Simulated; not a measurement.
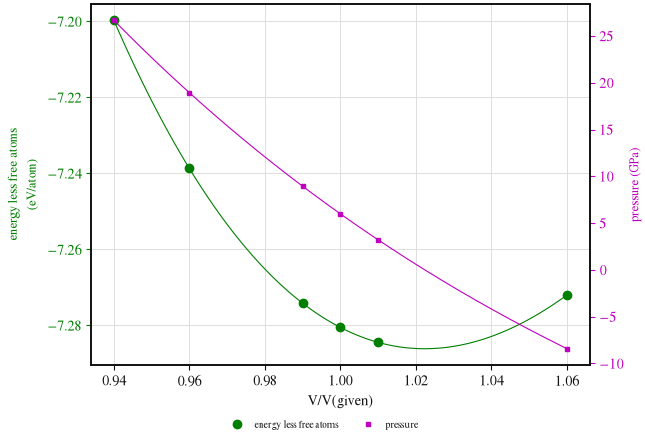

Plotted: energy less free atoms and pressure against V/V(given) for Rh, space group Fm-3m (No. 225).

The given structure:
```xyz
1
Lattice="0.0000 1.9016 1.9016 1.9016 0.0000 1.9016 1.9016 1.9016 0.0000" Properties=species:S:1:pos:R:3 pbc="T T T"
Rh    0.0000    0.0000    0.0000
```

Calculation: periodic Kohn-Sham DFT of a crystal at fixed atoms, scaled to the stated factor times the given cell; pressure positive in compression, energy less spherical unpolarised free atoms. Level: PBE.

```json
{"setting": "method", "value": "all-electron LAPW"}
{"setting": "relativity", "value": "scalar"}
{"setting": "k mesh", "value": "16×16×16"}
{"setting": "occupations", "value": "Fermi–Dirac"}
{"setting": "smearing width", "value": "0.08 eV"}
{"setting": "basis error target", "value": "1 (meV/atom)"}
{"setting": "nucleus", "value": "Gaussian"}
```

V(given) is 13.75 Å³/atom.

### What equilibrium volume and bulk modulus follow from the curve?

A third-order Birch–Murnaghan fit gives V0 = 14.06 Å³/atom, B0 = 256 GPa and B′ = 5.2.

### Read off the course of the pressure.

It falls from 26.7 GPa at V/V(given) 0.94 to −8.4 GPa at 1.06, and changes sign near 1.02.

Cost: 6 timed runs behind this took 8.8 to 12 s of wall time each (median 8.8 s), on one thread of Intel Xeon Platinum 8488C (Sapphire Rapids). Launch command: `dft run input.yaml --threads 1 --pin off --max-ram 3072MiB --backend cpu --events-out ev --progress --plain --runs-dir out`. The hosts were shared, and the program was a development build.
